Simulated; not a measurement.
Run report: H$_{2}$O, single-point calculation

System: H$_{2}$O (molecule in a box, 3 atoms in the cell).
Method: DFT PBE+D3(BJ), scalar-relativistic, plane waves, PAW, no spin polarisation.

The structure derives from an entry of the Crystallography Open Database. It belongs to a series of runs on one base structure; here: the molecular layer at its places in the relaxed adsorbed structure. Figures and captions count atoms from 1; the log counts them from 0 in places.

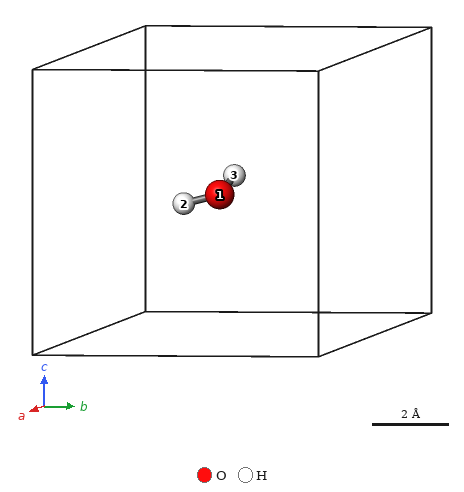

*The input geometry (ball-and-stick view of the cell of the calculation, with the vacuum cut short, seen slightly off an axis; atoms are numbered from 1 in the order of the input).*

Input file
```yaml
crystal:
  lattice:
    - [9.984606024, 0.0, 0.0]
    - [-2.496151506, 7.1706040793, 0.0]
    - [0.0, 0.0, 24.704206722]
  atoms:
    - { symbol: O, position: [1.1789716072, 0.4743690034, 0.6154163158] }
    - { symbol: H, position: [1.1572530151, 0.3383231595, 0.6041587634] }
    - { symbol: H, position: [1.0920814777, 0.4843958243, 0.6312243458] }
basis:
  ecutwfc: 420
kpoints:
  mp_grid: { grid: [2, 2, 1] }
hamiltonian:
  xc: pbe
  dispersion: d3bj
scf:
  occupations: { method: gaussian, width: 0.05 }
output:
  forces: true
  eigenvalues: true
  write_density: true
  volumetric_format: npy
efield:
  axis: 3
  dipole_correction: true
  ramp_width: 0.04
```

Run as:
```bash
dft run input.yaml --threads 4 --pin off --max-ram 10240MiB --backend cpu --events-out ev --progress --plain --runs-dir out
```

Log
```
Engine: dft, aarch64-unknown-linux-gnu
Pseudopotentials: kind: paw
Pseudopotential: O, paw, valence charge 6, recommended cutoff 420 eV (normal), O.paw
Pseudopotential: H, paw, valence charge 1, recommended cutoff 420 eV (normal), H.paw
Functional definition: PBE
  parameter kappa = 0.804
  parameter beta = 0.06672455060314922
  exchange = pbe_x(kappa = kappa, mu = beta*pi^2/3)
  correlation = pbe_c(beta = beta)
Crystal: 3 atoms, lattice volume = 1768.714 Å³
Basis set: ecut = 420 eV, 34629 PW (Γ), exchange–correlation on 144×108×360 points (8 copies of the dense FFT grid, shifted against one another)
Bands: 8, of which v1, the nominal top of the filled ones, is band 4 counted from 1 (3 counted from 0)
Symmetry: 1 space group operations
Space group: P1 (ITA 1), of the structure as read, at distance tolerance 1.2e-4 Å
k-points: 4
Non-local potential: O, projectors of the file, l = 0: 2, l = 1: 2, l = 2: 1
Non-local potential: H, projectors of the file, l = 0: 2, l = 1: 1
PAW form: soft (Blöchl's): semilocal exchange-correlation on the pseudo side does not see the compensation charge
PAW one-centre angular grid: O, 110 points (default); XC on 64 Gauss nodes
PAW one-centre angular grid: H, 110 points (default); XC on 64 Gauss nodes
Initial density: superposition of atomic densities (neutral atoms: chi_scale 0, normalization atom), corrected by the library's trained network
Initial wavefunctions: pseudopotential atomic-orbital guess
Functional: x = pbe(κ = 0.804, μ = 0.2195149727645171), c = pbe(β = 0.06672455060314922)
SCF iter   1: F=—  HF=-599.164964 eV  |F-HF|=—  |Δ(HF+E_count)|=         —  Δρ=3.04e-4  dr2=2.82e-3  ethr=1.77e-3  p=0.032 e·Å  D=3.30e-3 V/Å  ΔV_dip=-0.08 eV  dr2_dipole=6.31e-7  V_vac-E_F(+/−)=4.26/4.35 eV  ⟨swp⟩=8.8  Hψ=389  notcnv=0
efield: sawtooth ramp at fractional position 0.0977 (placed from the atoms, in the widest stretch of the axis that holds none; the zero of the levels goes with the place), width 0.0400; the density the first Hamiltonian is built on has a dipole p = 0.032 e·Å; the dipole correction subtracts the counter field D = 3.30e-3 V/Å, which shifts the + side's vacuum level by -0.08 eV against the − side's; the planar-averaged density in the ramp window peaks in size at 2.4e-7 e/Å³
preconditioner: auto → Resta (q_TF=auto, 1.110 Å⁻¹)  ε∞=1.0  [insulator: Δε(μ)=5.951 eV  Ē_g=9.789 eV  σ=0.050 eV  W_gap=1.00  n_scr=42 (ndim 8)  ℏωp=2.2 eV  f_vac=0.935  D(μ)=0.00/eV (n_scr^D=0)  ε∞_Penn≈1.0  vacuum switching on, ρ_ref=6.9e-3 e/Å³]
SCF iter   2: F=—  HF=-599.165557 eV  |F-HF|=—  |Δ(HF+E_count)|=   5.93e-4  Δρ=1.86e-4  dr2=4.29e-4  ethr=3.52e-5  p=0.034 e·Å  D=3.48e-3 V/Å  ΔV_dip=-0.09 eV  dr2_dipole=1.21e-7  V_vac-E_F(+/−)=4.20/4.29 eV  ⟨swp⟩=2.2  Hψ=91  notcnv=0
SCF iter   3: F=—  HF=-599.165886 eV  |F-HF|=—  |Δ(HF+E_count)|=   3.29e-4  Δρ=6.02e-5  dr2=1.17e-4  ethr=5.36e-6  p=0.035 e·Å  D=3.56e-3 V/Å  ΔV_dip=-0.09 eV  dr2_dipole=3.84e-8  V_vac-E_F(+/−)=4.20/4.29 eV  ⟨swp⟩=2.2  Hψ=53  notcnv=0
SCF iter   4: F=—  HF=-599.166120 eV  |F-HF|=—  |Δ(HF+E_count)|=   2.34e-4  Δρ=2.25e-5  dr2=7.04e-6  ethr=1.46e-6  p=0.036 e·Å  D=3.64e-3 V/Å  ΔV_dip=-0.09 eV  dr2_dipole=6.40e-10  V_vac-E_F(+/−)=4.18/4.27 eV  ⟨swp⟩=2.8  Hψ=65  notcnv=0
SCF iter   5: F=—  HF=-599.166161 eV  |F-HF|=—  |Δ(HF+E_count)|=   4.09e-5  Δρ=3.98e-6  dr2=1.29e-7  ethr=8.80e-8  p=0.036 e·Å  D=3.65e-3 V/Å  ΔV_dip=-0.09 eV  dr2_dipole=3.67e-11  V_vac-E_F(+/−)=4.18/4.27 eV  ⟨swp⟩=2.2  Hψ=60  notcnv=0
SCF iter   6: F=-599.166165 eV  HF=-599.166165 eV  |F-HF|=2.35e-8  |Δ(HF+E_count)|=   4.54e-6  Δρ=5.80e-7  dr2=2.16e-9  ethr=1.25e-9  p=0.036 e·Å  D=3.65e-3 V/Å  ΔV_dip=-0.09 eV  dr2_dipole=2.01e-12  V_vac-E_F(+/−)=4.18/4.27 eV  ⟨swp⟩=15.8  Hψ=304  notcnv=0
SCF 1 converged in 6 iterations: F = -599.166165 eV  dr2 = 2.16e-9
  greatest PAW one-centre occupation: 0.866 electrons in one spin orbital (limit 2), on the O atom at site 0 (counted from 0), in its partial waves of l = 0
SCF converged after 6 iterations
Free energy (F): -599.166165 eV
Harris-Foulkes:  -599.166165 eV  (|F-HF|=2.35e-8)
Internal energy: -599.166165 eV  (E = F + TS)
E sigma→0 (E₀):  -599.166165 eV
Fermi energy:    -4.144358 eV
Dipole field:    D = 0.003649 V/Å  (p = 0.035664 e·Å, saw-weighted, corrected)
Work function:   Φ+ = 4.1771 eV   Φ− = 4.2673 eV
Levels:          The Fermi level and band energies are counted from a zero that moves with the ramp; work functions are not
--- Per-component energies (eV) ---
  E_band       = -107.993867
  E_kinetic    = 200.370062
  E_local      = -1271.832658  (includes V_loc(G=0)·N_el)
  E_nonlocal   = 51.289404
  E_hartree    = 532.291661
  E_xc         = -90.172717
  E_vxc        = -115.152182  (∫ρ·V_xc dr)
  E_paw        = -159.319386  (= ΣΔE_a)
  E_vpaw       = -37.253202  (= ΣTr[D̂ρ^β])
  E_aug_tail   = 0.000029  (compensation charges beyond the density's cutoff)
  E_efield     = 0.000065  (sawtooth field / dipole correction)
  E_vefield    = 0.001361  (∫n·V_field dr)
  E_ewald      = 138.217394
  E_disp       = -0.010019  (pairwise vdW)
  E_smearing   = -0.000000  (= −TS)
  E_closure    = 0.000000  (closes the sum)
  Σ components = -599.166165   (vs F -599.166165, Δ=0.00e0)
--- Forces (eV/Å), atoms counted from 1 ---
  atom   1  O      0.21067765    -1.73639240    -0.48965884
  atom   2  H     -0.51888771     2.05520445     0.69218551
  atom   3  H      0.30826346    -0.31882145    -0.20255131
  max |Σ_I F_I| component: 5.34e-5 eV/Å
--- Band table (eV) ---
  k-point 0: bands = ["-24.8851", "-12.8804", "-9.1209", "-7.1104", "-1.1789", "0.1037", "0.1684", "0.6430"]
  k-point 1: bands = ["-24.8851", "-12.8806", "-9.1211", "-7.1104", "-0.8709", "0.1866", "0.7688", "0.8461"]
  k-point 2: bands = ["-24.8851", "-12.8804", "-9.1209", "-7.1103", "-1.1061", "0.1986", "0.4577", "0.5510"]
  k-point 3: bands = ["-24.8850", "-12.8805", "-9.1211", "-7.1104", "-0.8511", "0.1562", "0.8385", "0.8977"]
```

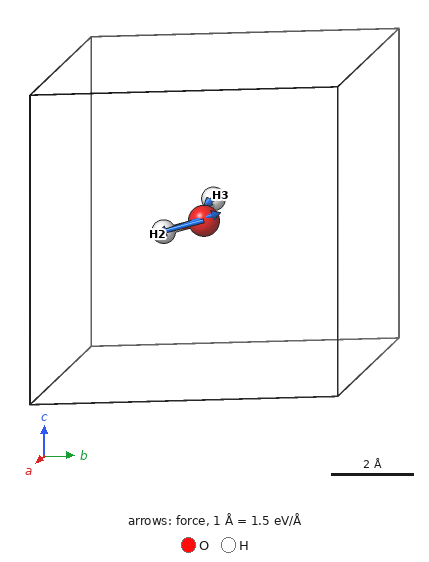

*Forces on the atoms as blue arrows (ball-and-stick view of the cell of the calculation, with the vacuum cut short, seen slightly off an axis; atoms are numbered from 1 in the order of the input).*

The largest act on H2 (2.23 eV/Å); O1 (1.82 eV/Å). The geometry is not a stationary point of this energy.

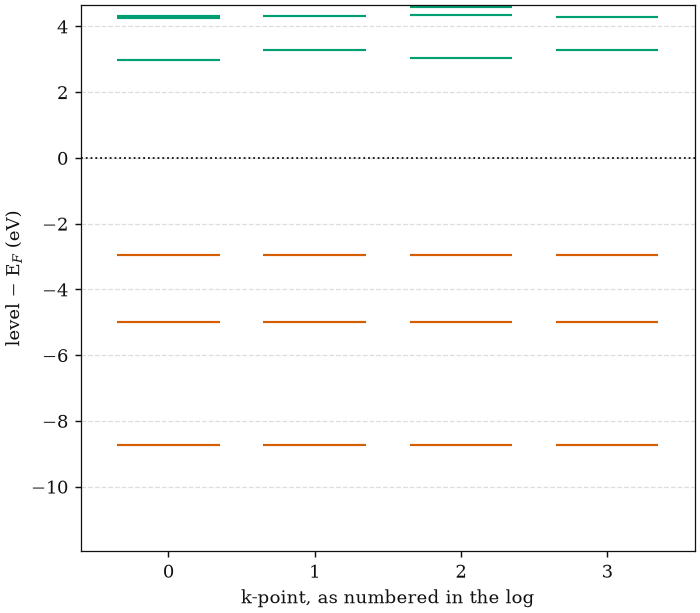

*Kohn–Sham levels near the Fermi level (dotted) at the few k-points that the log prints; levels within 0.02 eV of each other stand side by side.*

Among these points the highest filled and lowest empty levels are 5.93 eV apart, which is the gap on the mesh.

Results in brief

```json
{"quantity": "outcome", "value": "converged"}
{"quantity": "electrons treated", "value": "8"}
{"quantity": "free energy", "value": "−599.1662 eV"}
{"quantity": "Fermi energy", "value": "−4.144 eV"}
{"quantity": "gap on the k-point mesh", "value": "5.93 eV"}
{"quantity": "largest force (length of the vector)", "value": "2.230 eV/Å"}
{"quantity": "hardware", "value": "4 threads of Arm Neoverse V1, 24 GiB of memory available, shared host"}
{"quantity": "wall time", "value": "2.6 s (CPU time 9.1 s)"}
{"quantity": "peak memory", "value": "1.2 GiB"}
```
